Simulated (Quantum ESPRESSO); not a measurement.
**Band-structure run of MoTe2 (part 2 of 2)**

Continued. System: MoTe2 (P-6m2, 3 atoms in the cell). Method: Kohn-Sham DFT of a periodic cell, PBEsol, GBRV 1.5 PBEsol, no spin polarisation (Quantum ESPRESSO 7.5); cutoff 612.26 eV, 9×9×2 k-mesh, fermi-dirac of 0.05 eV. The structure derives from a Materials Project entry.

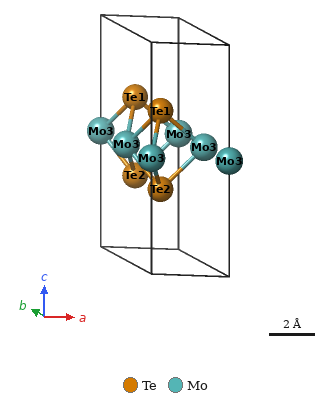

The structure as given in the input (ball-and-stick view of the 1 × 2 repeat of the cell, with the vacuum cut short, seen slightly off an axis; atoms are numbered from 1 in the order of the input). An atom can appear more than once, as a periodic image.

### What the program printed, continued
```
   -59.8496 -34.0325 -33.9997 -33.9466 -10.0030  -9.6365  -4.4753  -3.6108
    -2.5801  -1.5051  -0.7751  -0.0126   0.3667   2.2182   2.4471   3.9532
     4.4526   4.8905   6.6409   7.1828

          k = 0.1321 0.2288 0.0000 (  6619 PWs)   bands (ev):

   -59.8550 -34.0157 -33.9567 -33.9302 -11.3433 -10.5159  -3.6912  -1.9117
    -1.6119  -0.9572  -0.6070   0.1251   0.2441   2.5940   2.7740   3.1191
     4.1562   5.5156   6.0507   6.7265

          k = 0.1321 0.2288-0.1208 (  6618 PWs)   bands (ev):

   -59.8550 -34.0157 -33.9567 -33.9302 -11.3433 -10.5159  -3.6912  -1.9117
    -1.6119  -0.9572  -0.6070   0.1251   0.2441   2.5941   2.7739   3.1192
     4.1559   5.6584   5.7609   7.1044

          k = 0.1321 0.3814 0.0000 (  6588 PWs)   bands (ev):

   -59.8524 -34.0078 -33.9906 -33.9416 -10.7822 -10.1359  -3.3729  -2.6399
    -2.3671  -1.5513  -0.6289  -0.1443   0.1732   2.1487   2.5986   2.8749
     4.2710   6.1915   6.7558   7.3454

          k = 0.1321 0.3814-0.1208 (  6606 PWs)   bands (ev):

   -59.8524 -34.0079 -33.9906 -33.9416 -10.7822 -10.1359  -3.3729  -2.6399
    -2.3671  -1.5513  -0.6289  -0.1443   0.1732   2.1487   2.5986   2.8748
     4.2707   6.3720   6.4111   7.5260

          k = 0.1321 0.5340 0.0000 (  6615 PWs)   bands (ev):

   -59.8501 -34.0201 -34.0010 -33.9518 -10.1592  -9.7270  -4.0305  -3.2965
    -2.5659  -1.7140  -0.7823  -0.5838   0.3830   2.2261   2.4145   3.3880
     4.2737   5.7558   7.1643   7.3445

          k = 0.1321 0.5340-0.1208 (  6622 PWs)   bands (ev):

   -59.8501 -34.0201 -34.0010 -33.9518 -10.1592  -9.7270  -4.0305  -3.2965
    -2.5659  -1.7140  -0.7823  -0.5838   0.3830   2.2261   2.4145   3.3880
     4.2737   5.7565   7.2479   7.2567

          k = 0.1321 0.6865 0.0000 (  6646 PWs)   bands (ev):

   -59.8492 -34.0317 -33.9983 -33.9558  -9.8552  -9.5361  -4.4576  -3.6963
    -2.5221  -1.7364  -0.7728  -0.7291   0.5361   2.2025   2.5957   3.6624
     4.2471   4.8799   7.5568   7.8837

          k = 0.1321 0.6865-0.1208 (  6620 PWs)   bands (ev):

   -59.8492 -34.0317 -33.9982 -33.9558  -9.8552  -9.5361  -4.4576  -3.6963
    -2.5220  -1.7364  -0.7728  -0.7291   0.5361   2.2025   2.5957   3.6624
     4.2471   4.8800   7.5500   7.8949

          k = 0.2642 0.4577 0.0000 (  6599 PWs)   bands (ev):

   -59.8502 -34.0097 -34.0015 -33.9594 -10.2252  -9.7631  -3.6660  -3.0263
    -2.4551  -2.0188  -1.4705  -0.3770   0.3650   2.1648   2.4346   2.8591
     4.3392   6.5788   7.1347   7.4558

          k = 0.2642 0.4577-0.1208 (  6628 PWs)   bands (ev):

   -59.8502 -34.0097 -34.0015 -33.9594 -10.2252  -9.7631  -3.6660  -3.0263
    -2.4551  -2.0188  -1.4705  -0.3770   0.3650   2.1648   2.4346   2.8591
     4.3391   6.5902   7.2339   7.2524

          k = 0.2642 0.6102 0.0000 (  6645 PWs)   bands (ev):

   -59.8488 -34.0190 -33.9973 -33.9741  -9.7824  -9.4726  -3.9887  -3.6028
    -2.4626  -2.0533  -1.9017  -0.7589   0.5879   2.0903   2.8439   2.8878
     4.5824   5.5325   7.0768   7.8386

          k = 0.2642 0.6102-0.1208 (  6632 PWs)   bands (ev):

   -59.8488 -34.0190 -33.9973 -33.9741  -9.7824  -9.4726  -3.9887  -3.6028
    -2.4626  -2.0533  -1.9017  -0.7589   0.5879   2.0903   2.8439   2.8878
     4.5824   5.5327   7.0771   7.8211

          k = 0.3964 0.6865 0.0000 (  6645 PWs)   bands (ev):

   -59.8484 -34.0086 -33.9959 -33.9929  -9.6243  -9.3626  -3.7267  -3.5860
    -3.0326  -2.1667  -2.1421  -0.9013   0.7887   1.8307   2.6643   3.2952
     4.8343   5.7965   5.9104   8.1545

          k = 0.3964 0.6865-0.1208 (  6636 PWs)   bands (ev):

   -59.8484 -34.0086 -33.9958 -33.9929  -9.6243  -9.3626  -3.7267  -3.5860
    -3.0326  -2.1667  -2.1421  -0.9013   0.7887   1.8308   2.6643   3.2952
     4.8343   5.7966   5.9105   8.1519

     the Fermi energy is     1.3115 ev

!    total energy              =    -192.25721928 Ry
     estimated scf accuracy    <          1.8E-10 Ry
     smearing contrib. (-TS)   =      -0.00000014 Ry
     internal energy E=F+TS    =    -192.25721914 Ry

     The total energy is F=E-TS. E is the sum of the following terms:
     one-electron contribution =    -693.97671840 Ry
     hartree contribution      =     348.79446962 Ry
     xc contribution           =     -47.97473021 Ry
     ewald contribution        =     200.89975986 Ry

     convergence has been achieved in  12 iterations

     negative rho (up, down):  6.857E-04 0.000E+00

     Forces acting on atoms (cartesian axes, Ry/au):

     atom    1 type  1   force =     0.00000000    0.00000000   -0.00224019
     atom    2 type  1   force =     0.00000000    0.00000000    0.00224019
     atom    3 type  2   force =     0.00000000    0.00000000    0.00000000

     Total force =     0.003168     Total SCF correction =     0.000032

     Computing stress (Cartesian axis) and pressure

     negative rho (up, down):  6.857E-04 0.000E+00
          total   stress  (Ry/bohr**3)                   (kbar)     P=       -7.68
  -0.00007134  -0.00000000   0.00000000          -10.49       -0.00        0.00
  -0.00000000  -0.00007134   0.00000000           -0.00      -10.49        0.00
  -0.00000000  -0.00000000  -0.00001399           -0.00       -0.00       -2.06

=------------------------------------------------------------------------------=
   JOB DONE.
=------------------------------------------------------------------------------=
```

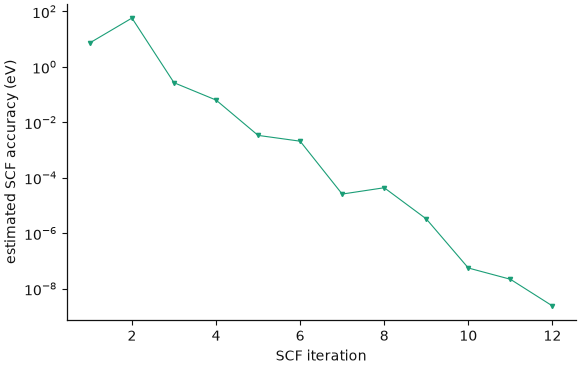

Convergence of the self-consistent field: estimated SCF accuracy against the iteration. The field takes 12 iterations in all.

The run was set up as follows.

### Input
```
&CONTROL
  calculation = 'scf'
  prefix = 'pwscf'
  outdir = './tmp'
  pseudo_dir = './pseudo'
  tprnfor = .true.
  tstress = .true.
  disk_io = 'low'
/
&SYSTEM
  ibrav = 0
  celldm(1) = 8
  nat = 3
  ntyp = 2
  ecutwfc = 45
  ecutrho = 360
  nbnd = 20
  occupations = 'smearing'
  smearing = 'fd'
  degauss = 0.00367493
/
&ELECTRONS
  conv_thr = 6d-10
  electron_maxstep = 120
  mixing_beta = 0.5
/
ATOMIC_SPECIES
Te   127.6000 te_pbesol_v1.uspp.F.UPF
Mo    95.9500 mo_pbesol_v1.uspp.F.UPF
CELL_PARAMETERS alat
  0.8409831197957   0.0000000000000   0.0000000000000
 -0.4204915598979   0.7283127458944   0.0000000000000
  0.0000000000000   0.0000000000000   4.1394587339883
ATOMIC_POSITIONS crystal
Te     0.3333333333    0.6666666667    0.1021445500
Te     0.3333333333    0.6666666667    0.8978554500
Mo     0.0000000000    0.0000000000    0.0000000000
K_POINTS automatic
9 9 2 0 0 0
```

### File bands.in
```
&CONTROL
  calculation = 'bands'
  prefix = 'pwscf'
  outdir = './tmp'
  pseudo_dir = './pseudo'
  disk_io = 'low'
  verbosity = 'high'
/
&SYSTEM
  ibrav = 0
  celldm(1) = 8
  nat = 3
  ntyp = 2
  ecutwfc = 45
  ecutrho = 360
  nbnd = 20
  occupations = 'smearing'
  smearing = 'fd'
  degauss = 0.00367493
/
&ELECTRONS
  conv_thr = 1d-08
  electron_maxstep = 120
  mixing_beta = 0.5
  diago_full_acc = .true.
  startingwfc = 'random'
/
ATOMIC_SPECIES
Te   127.6000 te_pbesol_v1.uspp.F.UPF
Mo    95.9500 mo_pbesol_v1.uspp.F.UPF
CELL_PARAMETERS alat
  0.8409831197957   0.0000000000000   0.0000000000000
 -0.4204915598979   0.7283127458944   0.0000000000000
  0.0000000000000   0.0000000000000   4.1394587339883
ATOMIC_POSITIONS crystal
Te     0.3333333333    0.6666666667    0.1021445500
Te     0.3333333333    0.6666666667    0.8978554500
Mo     0.0000000000    0.0000000000    0.0000000000
K_POINTS crystal
60
 0.0000000000  0.0000000000  0.0000000000 1
 0.0555555556  0.0000000000  0.0000000000 1
 0.1111111111  0.0000000000  0.0000000000 1
 0.1666666667  0.0000000000  0.0000000000 1
 0.2222222222  0.0000000000  0.0000000000 1
 0.2777777778  0.0000000000  0.0000000000 1
 0.3333333333  0.0000000000  0.0000000000 1
 0.3888888889  0.0000000000  0.0000000000 1
 0.4444444444  0.0000000000  0.0000000000 1
 0.5000000000  0.0000000000  0.0000000000 1
 0.4666666667  0.0666666667  0.0000000000 1
 0.4333333333  0.1333333333  0.0000000000 1
 0.4000000000  0.2000000000  0.0000000000 1
 0.3666666667  0.2666666667  0.0000000000 1
 0.3333333333  0.3333333333  0.0000000000 1
 0.3030303030  0.3030303030  0.0000000000 1
 0.2727272727  0.2727272727  0.0000000000 1
 0.2424242424  0.2424242424  0.0000000000 1
 0.2121212121  0.2121212121  0.0000000000 1
 0.1818181818  0.1818181818  0.0000000000 1
 0.1515151515  0.1515151515  0.0000000000 1
 0.1212121212  0.1212121212  0.0000000000 1
 0.0909090909  0.0909090909  0.0000000000 1
 0.0606060606  0.0606060606  0.0000000000 1
 0.0303030303  0.0303030303  0.0000000000 1
 0.0000000000  0.0000000000  0.0000000000 1
 0.0000000000  0.0000000000  0.5000000000 1
 0.0500000000  0.0000000000  0.5000000000 1
 0.1000000000  0.0000000000  0.5000000000 1
 0.1500000000  0.0000000000  0.5000000000 1
 0.2000000000  0.0000000000  0.5000000000 1
 0.2500000000  0.0000000000  0.5000000000 1
 0.3000000000  0.0000000000  0.5000000000 1
 0.3500000000  0.0000000000  0.5000000000 1
 0.4000000000  0.0000000000  0.5000000000 1
 0.4500000000  0.0000000000  0.5000000000 1
 0.5000000000  0.0000000000  0.5000000000 1
 0.4722222222  0.0555555556  0.5000000000 1
 0.4444444444  0.1111111111  0.5000000000 1
 0.4166666667  0.1666666667  0.5000000000 1
 0.3888888889  0.2222222222  0.5000000000 1
 0.3611111111  0.2777777778  0.5000000000 1
 0.3333333333  0.3333333333  0.5000000000 1
 0.3076923077  0.3076923077  0.5000000000 1
 0.2820512821  0.2820512821  0.5000000000 1
 0.2564102564  0.2564102564  0.5000000000 1
 0.2307692308  0.2307692308  0.5000000000 1
 0.2051282051  0.2051282051  0.5000000000 1
 0.1794871795  0.1794871795  0.5000000000 1
 0.1538461538  0.1538461538  0.5000000000 1
 0.1282051282  0.1282051282  0.5000000000 1
 0.1025641026  0.1025641026  0.5000000000 1
 0.0769230769  0.0769230769  0.5000000000 1
 0.0512820513  0.0512820513  0.5000000000 1
 0.0256410256  0.0256410256  0.5000000000 1
 0.0000000000  0.0000000000  0.5000000000 1
 0.5000000000  0.0000000000  0.5000000000 1
 0.5000000000  0.0000000000  0.0000000000 1
 0.3333333333  0.3333333333  0.0000000000 1
 0.3333333333  0.3333333333  0.5000000000 1
```

Command:
```bash
OMP_NUM_THREADS=1 mpirun -n 2 pw.x -nk 2 -in pw.in > pw.out
OMP_NUM_THREADS=1 mpirun -n 2 pw.x -nk 2 -in bands.in > bands.out
```

### Key numbers

| quantity | value |
| --- | --- |
| outcome | converged |
| space group (tolerance 0.01 Å) | P-6m2 (187) |
| electrons treated | 26 |
| free energy | −2615.7927 eV |
| Fermi energy | 1.311 eV |
| gap on the k-point mesh | 1.04 eV |
| gap on the band path | 1.04 eV |
| pressure | −0.77 GPa |
| largest force (length of the vector) | 0.058 eV/Å |
| hardware | 2 threads of Intel Xeon (Granite Rapids), 32 GiB of memory available, shared host |
| wall time | 74 s (CPU time 2.5 min) |
| peak memory | 0.72 GiB |

### Notes

Notes on the run: negative rho.
